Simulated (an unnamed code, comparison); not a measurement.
System: B (alpha, rhombohedral), space group R-3m (No. 166).

Method: density functional and related methods for the ideal system with static nuclei, beside a published experiment (unnamed code).

measurement temperature 300 K.

The measurement: single-crystal X-ray diffraction, multipolar refinement; single crystal, 75 x 139 x 140 um.

Settings: LDA: 420 eV, k mesh 9×9×9, own relaxed cell; PBE: 420 eV, k mesh 9×9×9, own relaxed cell; PBE+D3(BJ): 420 eV, k mesh 9×9×9, own relaxed cell; PBEsol: 420 eV, k mesh 6×6×6, own relaxed cell; r2SCAN: 500 eV, k mesh 9×9×9, own relaxed cell.

Predict the distance B1(h)–B1(h) (1 around B1(h); 1.67 Å in the start structure) by several levels of theory beside the measured value. The cases: LDA; PBE; PBE+D3(BJ); PBEsol; r2SCAN.

The measured value is 1.67170 ± 0.00011 Å. Nearest: PBE. From nearest to farthest: PBE 1.672 (under 0.05 % off); r2SCAN 1.667 (−0.3 %); PBEsol 1.667 (−0.3 %); PBE+D3(BJ) 1.659 (−0.8 %); LDA 1.656 (−0.9 %) (values in Å). All levels that don't agree with it within its uncertainty lie below the measurement.

```json
{"source": "LDA", "bond length (Å)": "1.656"}
{"source": "PBE", "bond length (Å)": "1.672"}
{"source": "PBE+D3(BJ)", "bond length (Å)": "1.659"}
{"source": "PBEsol", "bond length (Å)": "1.667"}
{"source": "r2SCAN", "bond length (Å)": "1.667"}
{"source": "measured", "bond length (Å)": "1.672"}
```

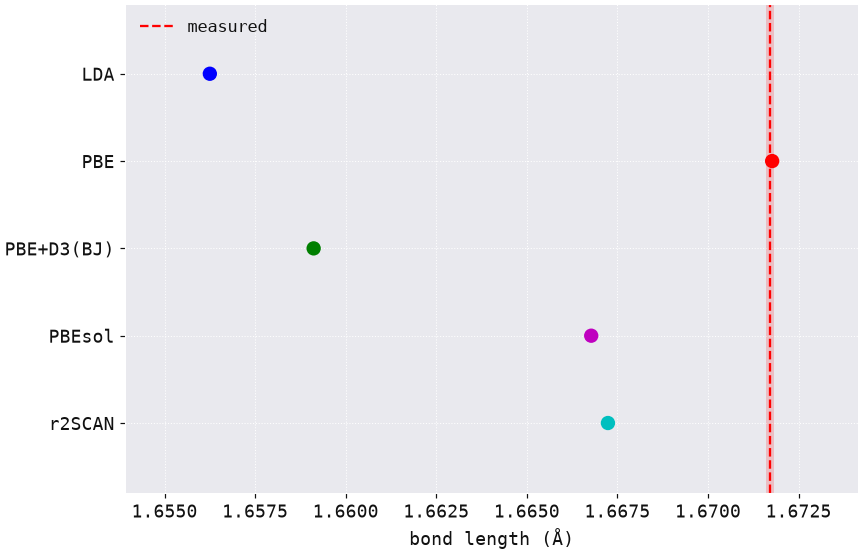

Keep in mind: about the measurement and the calculation: same bond: the polar atom is B1(h), with a single short contact to the next icosahedron; runs made as convergence tests (coarser mesh, lower cutoff, thinner slab) are left out here.

Notes kept with the whole set of runs made for this paper; some concern runs or levels that aren't shown here:
- The levels marked 'coarse k mesh' or 'cutoff lowered' are unconverged on purpose, to show what the saving costs.

Wall time of the runs with 12 atoms in the input, where recorded: PBEsol single point, 2 s on 4 threads; PBE single point (2 runs), 0.85 to 9.8 s each on 1 to 2 threads; PBEsol cell relaxation (2 runs), 3 to 11 s each on 4 threads; PBE cell relaxation (3 runs), 7.6 to 15 s each on 1 to 2 threads; PBE+D3(BJ) cell relaxation, 13 s on 2 threads; LDA cell relaxation, 13 s on 2 threads; r2SCAN cell relaxation, 20 s on 2 threads. They ran on various AMD EPYC and Arm Neoverse processors. This isn't a like-for-like benchmark. The hosts were shared with other jobs. The unnamed code was a development build.
